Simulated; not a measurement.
# From AlGaN2 to AlGaAs2

System: AlGaN2 (P-4m2, 4 atoms in the cell).
Method of run A: DFT PBE, scalar-relativistic, plane waves, PAW, no spin polarisation.
System of run B: AlGaAs2 (P-4m2, 4 atoms in the cell).

On run A: The structure derives from a Materials Project entry. On run B: The structure was made by swapping elements on the sites of another compound; it need not be a known phase. It belongs to a series of runs on one base structure; here: band edges sought over the zone. Text and figures count atoms from 1; the logs count them from 0 in places.

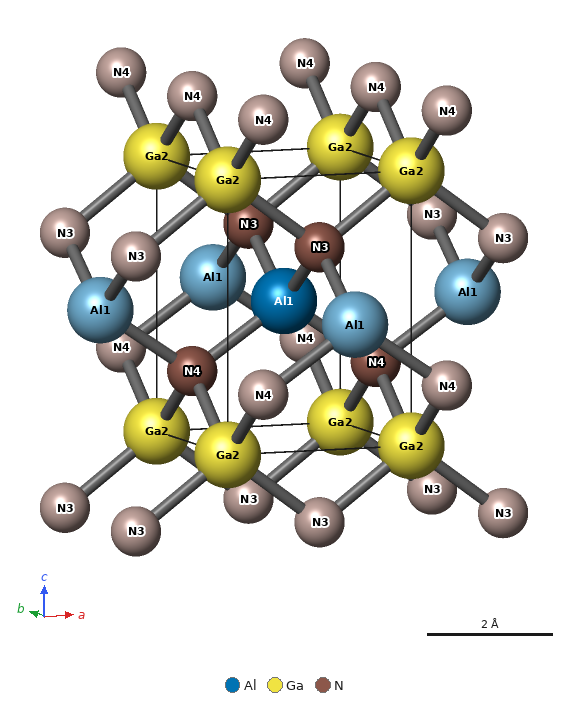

Fig. 1: The input geometry (ball-and-stick view of the cell of the calculation, seen slightly off an axis; neighbours outside the cell are drawn fainter; atoms are numbered from 1 in the order of the input).

### Input file, run A
```yaml
crystal:
  lattice:
    - [3.1682734841, 0.0, 0.0]
    - [0.0, 3.1682734841, 0.0]
    - [0.0, 0.0, 4.4631407383]
  atoms:
    - { symbol: Al, position: [0.5, 0.5, 0.5] }
    - { symbol: Ga, position: [0.0, 0.0, 0.0] }
    - { symbol: "N", position: [0.5, 0.0, 0.7382749178] }
    - { symbol: "N", position: [0.0, 0.5, 0.2617250822] }
basis:
  ecutwfc: 420
kpoints:
  mp_grid: { grid: [8, 8, 6] }
  band_path: { path: [VBM, CBM], npoints: 2 }
hamiltonian:
  xc: pbe
scf:
  occupations: { method: gaussian, width: 0.02 }
output:
  forces: true
  stress: true
  eigenvalues: true
checkpoint:
  read: start.run
  write: ck
  compress: false
  write_wavefunctions: false
  write_every: 100000
```

Command:
```bash
dft run input.yaml --threads 1 --pin off --max-ram 2560MiB --backend cpu --events-out ev --progress --plain --runs-dir out
```

Hardware: 1 thread of Intel Xeon (Sapphire Rapids), 32 GiB of memory available, shared host.

### Output, shortened to warnings, some set-up lines, iterations and results (run A)
```
Basis set: ecut = 420 eV, 871 PW (Γ), exchange–correlation on 48×48×60 points (8 copies of the dense FFT grid, shifted against one another)
Symmetry: 8 space group operations
k-points: 60 of 384 (time reversal used)
Initial density: read from a saved state, or passed on in memory by an earlier SCF of this step, an earlier step, the calling program or the single point that the run made first
[...]
SCF iter   1: F=—  HF=-5092.110432 eV  |F-HF|=—  |Δ(HF+E_count)|=         —  Δρ=1.52e-7  dr2=5.17e-12  ethr=3.91e-8  ⟨swp⟩=3.0  Hψ=8217  notcnv=0
SCF iter   2: F=-5092.110432 eV  HF=-5092.110432 eV  |F-HF|=5.46e-12  |Δ(HF+E_count)|=   1.03e-9  Δρ=1.09e-7  dr2=3.12e-12  ethr=1.00e-12  ⟨swp⟩=2.9  Hψ=2061  notcnv=0
SCF iter   3: F=-5092.110432 eV  HF=-5092.110432 eV  |F-HF|=9.09e-13  |Δ(HF+E_count)|=  9.09e-13  Δρ=5.88e-8  dr2=8.71e-13  ethr=1.00e-12  ⟨swp⟩=1.0  Hψ=1020  notcnv=0
SCF iter   4: F=-5092.110432 eV  HF=-5092.110432 eV  |F-HF|=9.09e-13  |Δ(HF+E_count)|=  1.82e-12  Δρ=3.94e-8  dr2=3.58e-13  ethr=1.00e-12  ⟨swp⟩=1.0  Hψ=1020  notcnv=0
SCF iter   5: F=-5092.110432 eV  HF=-5092.110432 eV  |F-HF|=1.82e-12  |Δ(HF+E_count)|=  1.82e-12  Δρ=2.80e-8  dr2=1.74e-13  ethr=1.00e-12  ⟨swp⟩=1.0  Hψ=1020  notcnv=0
SCF iter   6: F=-5092.110432 eV  HF=-5092.110432 eV  |F-HF|=1.82e-12  |Δ(HF+E_count)|=  2.73e-12  Δρ=2.14e-8  dr2=1.02e-13  ethr=1.00e-12  ⟨swp⟩=1.0  Hψ=2280  notcnv=0
SCF 1 converged in 6 iterations: F = -5092.110432 eV  dr2 = 1.02e-13
NSCF: frozen V_eff on 40 k-points
NSCF: frozen V_eff on 40 k-points
NSCF: frozen V_eff on 40 k-points
NSCF: frozen V_eff on 40 k-points
NSCF: frozen V_eff on 19 k-points
NSCF: frozen V_eff on 6 k-points
NSCF: frozen V_eff on 6 k-points
NSCF: frozen V_eff on 5 k-points
NSCF: frozen V_eff on 5 k-points
NSCF: frozen V_eff on 5 k-points
NSCF: frozen V_eff on 5 k-points
NSCF: frozen V_eff on 3 k-points
SCF converged after 6 iterations
Free energy (F): -5092.110432 eV
Harris-Foulkes:  -5092.110432 eV  (|F-HF|=1.82e-12)
Internal energy: -5092.110432 eV  (E = F + TS)
E sigma→0 (E₀):  -5092.110432 eV
Fermi energy:    9.402382 eV
--- Per-component energies (eV) ---
  E_band       = -6.009590
  E_kinetic    = 404.453481
  E_local      = -2486.374080  (includes V_loc(G=0)·N_el)
  E_nonlocal   = 529.555282
  E_hartree    = 1124.070903
  E_xc         = -229.948686
  E_vxc        = -241.202064  (∫ρ·V_xc dr)
  E_paw        = -2715.372676  (= ΣΔE_a)
  E_vpaw       = -460.584158  (= ΣTr[D̂ρ^β])
  E_aug_tail   = 0.000154  (compensation charges beyond the density's cutoff)
  E_ewald      = -1718.494809
  E_smearing   = -0.000000  (= −TS)
  E_closure    = -0.000000  (closes the sum)
  Σ components = -5092.110432   (vs F -5092.110432, Δ=0.00e0)
--- Forces (eV/Å), atoms counted from 1 ---
  atom   1  Al    -0.00000000     0.00000000     0.00000000
  atom   2  Ga    -0.00000000     0.00000000     0.00000000
  atom   3  N      0.00000000     0.00000000    -0.00011408
  atom   4  N      0.00000000     0.00000000     0.00011408
  max |Σ_I F_I| component: 6.25e-17 eV/Å
--- Stress (GPa, compression-positive) ---
        0.005807       0.000000      -0.000000
        0.000000       0.005807       0.000000
       -0.000000       0.000000       0.003272
  P = ⅓ Tr σ = 0.0050 GPa (0.050 kbar)
```

For run B the input was changed thus:
```diff
-    - [3.1682734841, 0.0, 0.0]
-    - [0.0, 3.1682734841, 0.0]
-    - [0.0, 0.0, 4.4631407383]
+    - [4.058762993, 0.0, 0.0]
+    - [0.0, 4.058762993, 0.0]
+    - [0.0, 0.0, 5.7313734168]
-    - { symbol: "N", position: [0.5, 0.0, 0.7382749178] }
-    - { symbol: "N", position: [0.0, 0.5, 0.2617250822] }
+    - { symbol: As, position: [0.5, 0.0, 0.748396034] }
+    - { symbol: As, position: [0.0, 0.5, 0.251603966] }
```

How does run B compare with run A?

The total energies belong to different systems, so their difference says nothing on which is more stable or more accurate. The gap on the mesh goes from 2.65 to 0.86 eV. The volume per atom goes from 11.20 to 23.60 Å³. The plane waves at Γ go from 871 to 1875. On the same kind of shared host run B took about 2.4 times as long.

### Output, shortened to warnings, some set-up lines, iterations and results (run B)
```
Basis set: ecut = 420 eV, 1875 PW (Γ), exchange–correlation on 60×60×80 points (8 copies of the dense FFT grid, shifted against one another)
Symmetry: 8 space group operations
k-points: 60 of 384 (time reversal used)
Initial density: read from a saved state, or passed on in memory by an earlier SCF of this step, an earlier step, the calling program or the single point that the run made first
[...]
SCF iter   1: F=—  HF=-14034.459784 eV  |F-HF|=—  |Δ(HF+E_count)|=         —  Δρ=1.28e-6  dr2=1.38e-9  ethr=1.59e-7  ⟨swp⟩=2.6  Hψ=11145  notcnv=0
SCF iter   2: F=-14034.459785 eV  HF=-14034.459785 eV  |F-HF|=5.51e-10  |Δ(HF+E_count)|=   9.08e-8  Δρ=6.48e-7  dr2=2.69e-10  ethr=3.00e-12  ⟨swp⟩=5.8  Hψ=6715  notcnv=0
SCF 1 converged in 2 iterations: F = -14034.459785 eV  dr2 = 2.69e-10
NSCF: frozen V_eff on 40 k-points
NSCF: frozen V_eff on 40 k-points
NSCF: frozen V_eff on 40 k-points
NSCF: frozen V_eff on 40 k-points
NSCF: frozen V_eff on 15 k-points
NSCF: frozen V_eff on 14 k-points
NSCF: frozen V_eff on 12 k-points
NSCF: frozen V_eff on 5 k-points
NSCF: frozen V_eff on 5 k-points
NSCF: frozen V_eff on 5 k-points
NSCF: frozen V_eff on 5 k-points
NSCF: frozen V_eff on 3 k-points
SCF converged after 2 iterations
Free energy (F): -14034.459785 eV
Harris-Foulkes:  -14034.459785 eV  (|F-HF|=5.51e-10)
Internal energy: -14034.459785 eV  (E = F + TS)
E sigma→0 (E₀):  -14034.459785 eV
Fermi energy:    7.191462 eV
--- Per-component energies (eV) ---
  E_band       = -605.980097
  E_kinetic    = 343.933818
  E_local      = -6398.053906  (includes V_loc(G=0)·N_el)
  E_nonlocal   = -905.590892
  E_hartree    = 3275.415090
  E_xc         = -266.391743
  E_vxc        = -244.364577  (∫ρ·V_xc dr)
  E_paw        = -6127.719027  (= ΣΔE_a)
  E_vpaw       = 47.265473  (= ΣTr[D̂ρ^β])
  E_aug_tail   = -0.000101  (compensation charges beyond the density's cutoff)
  E_ewald      = -3956.053024
  E_smearing   = -0.000000  (= −TS)
  E_closure    = 0.000000  (closes the sum)
  Σ components = -14034.459785   (vs F -14034.459785, Δ=0.00e0)
--- Forces (eV/Å), atoms counted from 1 ---
  atom   1  Al    -0.00000000     0.00000000     0.00000000
  atom   2  Ga    -0.00000000     0.00000000     0.00000000
  atom   3  As     0.00000000     0.00000000     0.00164552
  atom   4  As     0.00000000     0.00000000    -0.00164552
  max |Σ_I F_I| component: 6.51e-17 eV/Å
--- Stress (GPa, compression-positive) ---
        0.011070       0.000000      -0.000000
        0.000000       0.011070       0.000000
       -0.000000       0.000000       0.000708
  P = ⅓ Tr σ = 0.0076 GPa (0.076 kbar)
```

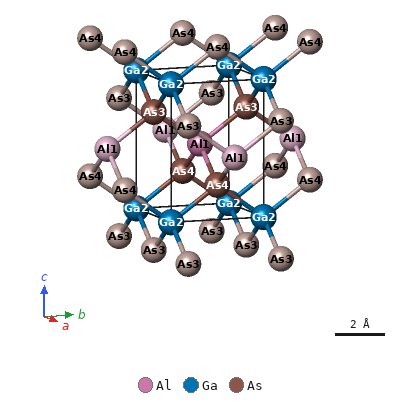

Fig. 2: The input structure of run B (ball-and-stick view of the cell of the calculation, seen slightly off an axis; neighbours outside the cell are drawn fainter; atoms are numbered from 1 in the order of the input).

### The two runs side by side

| quantity | run A | run B |
| --- | --- | --- |
| outcome | converged | converged |
| free energy per atom (eV) | −1273.0276 | −3508.6149 |
| gap on the mesh (eV) | 2.65 | 0.86 |
| pressure (GPa) | 0.00 | 0.01 |
| volume per atom (Å³) | 11.20 | 23.60 |
| largest force (eV/Å) | 0.000 | 0.002 |
| irreducible k-points | 60 | 60 |
| plane waves at Γ | 871 | 1875 |
| wall time (shared host) | 7.1 s | 17 s |
